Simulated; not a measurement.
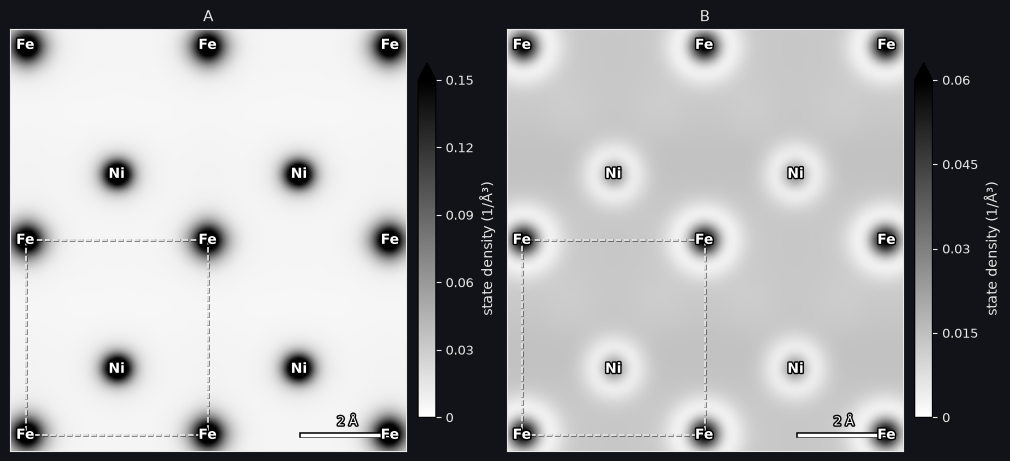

FeNi₃: densities of the states in two energy windows, on the (010) plane of the conventional cell.

Space group Pmmn; the calculation finds a residual pressure of about −4 GPa at this fixed cell; spin-polarised. Net moment 9.0 μB in the 8-atom cell of the calculation; not all magnetic orders were tried. The cell comes from a database of computed structures, not from a measurement.

Level of theory: DFT PBEsol, scalar-relativistic, plane waves, PAW.

In a PAW calculation such maps are meaningful between the atoms, not at the nuclei.

```yaml
crystal:
  lattice:
    - [4.03322, 0.00000, 0.00000]
    - [0.00000, 4.96868, 0.00000]
    - [0.00000, 0.00000, 4.31293]
  atoms:
    - { symbol: Fe, position: [0.50000, 0.00000, 0.16725] }
    - { symbol: Fe, position: [0.00000, 0.50000, 0.83275] }
    - { symbol: Ni, position: [0.00000, 0.00000, 0.82767] }
    - { symbol: Ni, position: [0.50000, 0.50000, 0.17233] }
    - { symbol: Ni, position: [0.50000, 0.24655, 0.66786] }
    - { symbol: Ni, position: [0.00000, 0.74655, 0.33214] }
    - { symbol: Ni, position: [0.00000, 0.25345, 0.33214] }
    - { symbol: Ni, position: [0.50000, 0.75345, 0.66786] }
```

> Match the panels to the energy ranges (zero at the Fermi level): −9.3 to −6.2 eV and −6.2 to −3.1 eV.

Panel A: −6.2 to −3.1 eV, the middle third of the occupied valence band, mainly Ni 3d (55 %), Fe 3d (25 %) and Ni 4s (15 %).
Panel B: −9.3 to −6.2 eV, the lower third of the occupied valence band, mainly Ni 4s (70 %) and Fe 4s (25 %).
The characters are Löwdin shares on a minimal set of atomic orbitals.

Time and hardware: of two timed runs behind this (inputs of 8 atoms), the shorter needed 3 min of wall time and the longer 6.2 min, on 2 threads of Arm Neoverse N1. Launch command: `dft run input.yaml --threads 2 --pin off --max-ram 4096MiB --backend cpu --events-out ev --progress --plain --runs-dir out`. The hosts were shared with other jobs. The program was a development build.
